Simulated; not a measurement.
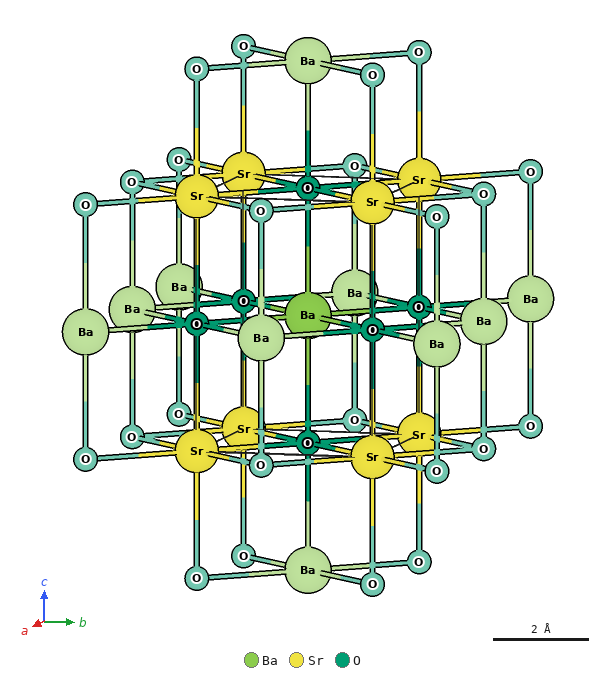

Structure drawing (ball-and-stick), viewed slightly off an axis. The conventional unit cell is outlined; an atom on or near a face, edge or corner is repeated at each equivalent position. Bonds that leave the box are completed with the atoms at their other ends, in fainter colours.

Treated as bonds: Ba–O up to 3.42 Å, O–Sr up to 3.39 Å (cut-off distances).

Q: Count the atoms and give the formula.

A: BaSrO₂. The cell holds 1 Ba, 1 Sr, 2 O, counting shared atoms by their share.

Q: What kind of lattice is this?

A: Primitive tetragonal.

Q: Determine the space group.

A: P4/mmm (No. 123), with Ba on 1d, Sr on 1a, O on 1c and O on 1b.

Q: What kind of network do the bonds form?

A: The bonds build a three-dimensional framework.

The initial geometry was a structure listed in the Materials Project. Earlier steps of the study may have refined or changed the cell and positions. An electronic-structure calculation with the program was run on it.

At this level of theory the cell isn't at rest (stretched, at -7 GPa), so its distances can differ from those at equilibrium, the more so the softer the solid.

The LDA single point behind this (4 atoms in its input) took 7.6 s of wall time on one thread (processor not recorded). Launch command: `dft run input.yaml --threads 1 --pin off --max-ram 1228MiB --backend cpu --events-out ev --progress --plain --runs-dir out`. The program was a development build.
